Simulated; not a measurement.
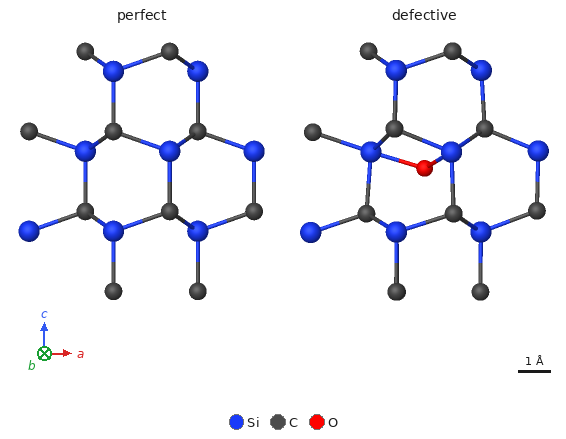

Left: perfect SiC. Right: the same region with one point defect, after relaxing the atoms in a supercell of 48 sites. Style: ball-and-stick. Shown: the atoms within 4.6 Å of one point, in a slice 5.0 Å thick across the line of sight, along the b axis.

Computed with DFT PBE, scalar-relativistic, plane waves, PAW. Set-up: plane-wave cutoff 420 eV; k-point mesh 2 × 2 × 2; occupations gaussian; smearing width 0.01 eV; no spin polarisation. The cell is small and the k-mesh coarse, so the numbers are rough. The axes drawn are those of the host's conventional cell.

What kind of defect was made?

Answer. An extra oxygen atom is put between the host's atoms (an interstitial).

The charge state of the cell is 0.

How does the lattice respond?

Answer. The O atom starts with 3 Si at 1.98 Å, 6 C at 2.08 to 2.32 Å around its place and ends with 3 Si at 1.78 Å. Of the host's atoms, a carbon atom moves furthest from its site, by 0.15 Å. The O atom itself moves about 0.31 Å from where it was put, the exact value depending on how a shift of the host is counted. Relaxing the atoms from the host's sites lowers the energy by 1.46 eV. At a tolerance of 0.02 Å the relaxed supercell has space group R3.

Wall-clock times, where recorded: PBE single point (48 atoms), 1.2 s on 4 threads of AMD EPYC 9R45 (Zen 5); PBE relaxation (49 atoms), 44 s on 4 threads of Arm Neoverse V2. The times give a sense of scale, and aren't a controlled comparison. The machines were shared, so the times are rough. The program was a development build.
